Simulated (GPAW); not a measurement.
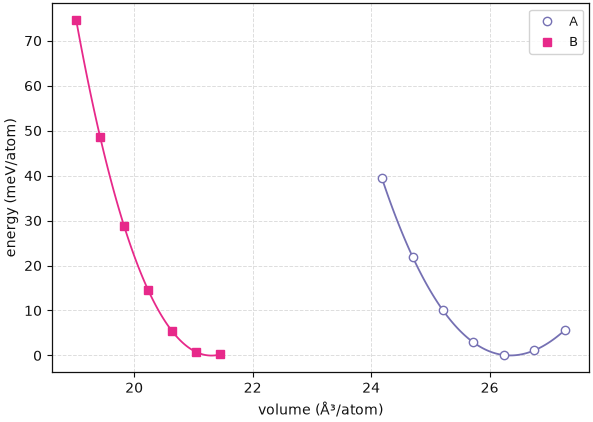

The figure compares two calculations of the energy against volume, each curve from its own zero. The first is for InP, space group P6_3mc (No. 186).

The cell holds 4 atoms.

Calculation (GPAW 26.7.0): PAW DFT in plane waves, on a grid or in atomic orbitals, no spin polarisation; energies at scaled volumes of the given cell, shape and fractions fixed, counted from the fit's minimum, third-order Birch-Murnaghan fit. Level: PBE.

k mesh 5×5×3; occupations Fermi–Dirac; smearing width 0.05 eV; potentials PAW data sets made by gpaw setup for the functional; wave cutoff 600 eV; program settings basis pw.

In the second, In is replaced by Ga on all its sites, which gives GaP in the same structure. The second calculation uses k mesh 6×6×3.

Which of A and B is the second calculation, and what did the change do?

Answer. B. The equilibrium volume falls from 26.35 to 21.30 Å³/atom (−19 %) and the bulk modulus rises from 60.1 to 79.2 GPa (+32 %).

For both, limits of the calculation: the atomic fractions, and in a volume scan the shape, are frozen while scaling, which makes layered, chain and framework solids too stiff.

V0 and the bulk modulus come from third-order Birch–Murnaghan fits.

Of two timed runs behind this (PBE equation of state; inputs of 4 atoms), the shorter took 87 s of wall time and the longer 2 min, on one thread of Intel Xeon 6975P-C (Granite Rapids) or Intel Xeon Platinum 8259CL (Skylake/Cascade Lake). The hosts were shared with other jobs, which can slow a run.
